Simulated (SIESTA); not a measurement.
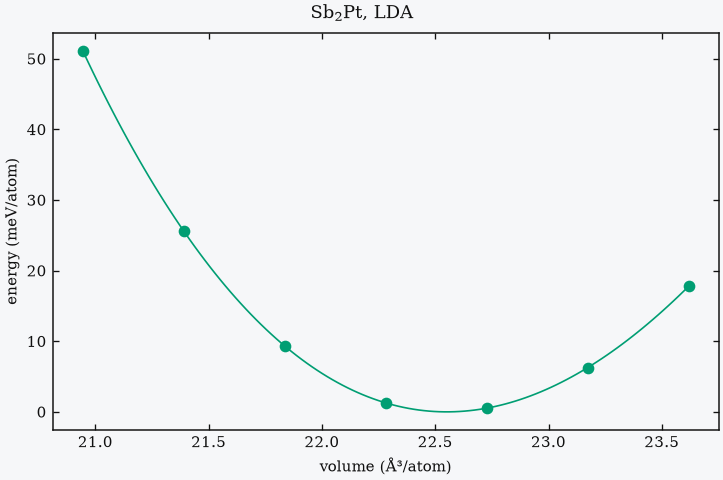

The plot gives the computed energy against volume for Sb₂Pt, space group Pa-3 (No. 205).

Starting cell:
```xyz
12
Lattice="6.4423 0.0000 0.0000 0.0000 6.4423 0.0000 0.0000 0.0000 6.4423" Properties=species:S:1:pos:R:3 pbc="T T T"
Pt    0.0000    3.2212    3.2212
Pt    3.2212    3.2212    0.0000
Pt    3.2212    0.0000    3.2212
Pt    0.0000    0.0000    0.0000
Sb    2.4178    0.8034    5.6389
Sb    0.8034    5.6389    2.4178
Sb    5.6389    2.4178    0.8034
Sb    4.0245    4.0245    4.0245
Sb    4.0245    5.6389    0.8034
Sb    5.6389    0.8034    4.0245
Sb    0.8034    4.0245    5.6389
Sb    2.4178    2.4178    2.4178
```

Method: DFT in numerical atomic orbitals with pseudopotentials, no spin polarisation; energies at scaled volumes of the given cell, shape and fractions fixed, counted from the fit's minimum, third-order Birch-Murnaghan fit (SIESTA 5.4.2). Level: LDA.

| setting | value |
| --- | --- |
| k mesh | 3×3×3 |
| occupations | Fermi–Dirac |
| smearing width | 0.05 eV |
| potentials | PseudoDojo 0.4 standard, converted to PSML, two zetas on semicore shells |
| program settings | basis DZP, mesh cutoff 800 Ry |

From this curve and the settings, what does the calculation give for the pressure at the same points?

The pressure falls from 10.97 GPa at volume 20.94 Å³/atom to −5.07 GPa at 23.62 Å³/atom, and changes sign near 22.56 Å³/atom.

```csv
volume (Å³/atom),pressure (GPa)
20.94,10.97
21.39,7.46
21.84,4.33
22.28,1.54
22.73,-0.93
23.17,-3.14
23.62,-5.07
```

Keep in mind: mulliken charges of long orbitals; short basis over semicore shells; spin-orbit coupling left out, heavy elements.

A run of the LDA equation of state behind this (12 atoms in its input) took 36 min of wall time on one thread of Arm Neoverse V1. The host was shared with other jobs.
